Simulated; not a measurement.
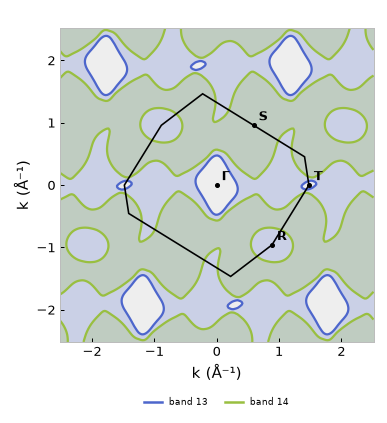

Ta2H (space group C222, No. 21): cut through the Fermi surface in the plane through Γ, T and S, filled states shaded.

These are results of an electronic-structure code, DFT PBE, scalar-relativistic, plane waves, PAW; levels and slopes on a dense k mesh at the converged density, not measurements. No spin polarisation. k mesh for the levels: 22×22×14. Unrelaxed database geometry. The cell comes from a database of computed structures, not from a measurement.

### At which labelled points is each band filled?

```tsv
band	Γ	T	S	R
band 13	empty	empty	filled	filled
band 14	empty	empty	filled	empty
```

### What are the full three-dimensional sheets?

Band 13: one hole pocket centred at Γ (3.2 % of the zone) and one hole pocket centred at T (0.72 % of the zone); mean Fermi speed 3.5 × 10⁵ m/s.
Band 14: two hole pockets centred at R (each 2.0 % of the zone), an open sheet between a empty part that runs through the repeated zones in all directions and a filled one that does so in two and specks under 0.04 % of the zone, which the mesh doesn't resolve and which may come from the interpolation; weight Ta (84 %) and H (16 %).
A pocket cut by a face of the zone is counted once with the part on the opposite face.
Weights are shares of the states' density in the atoms' Voronoi cells.
The shape of the surface of band 14 changes its kind within 0.04 eV of this level, so small parts may appear, vanish, join or separate.

Spin-orbit coupling is left out; with Ta it can split, shift or remove sheets. The mesh is coarse (steps of 0.10 Å⁻¹). Necks and pockets thinner than about two mesh steps aren't resolved, so separate pockets may in truth be joined.

The run behind this (3 atoms in its input) took 91 s of wall time on one thread of Arm Neoverse V1, with a peak memory of 0.61 GiB. Command: `dft run input.yaml --threads 1 --pin off --max-ram 3072MiB --backend cpu --events-out ev --progress --plain --runs-dir out`. The host was shared, so the time is rough. The program was a development build.
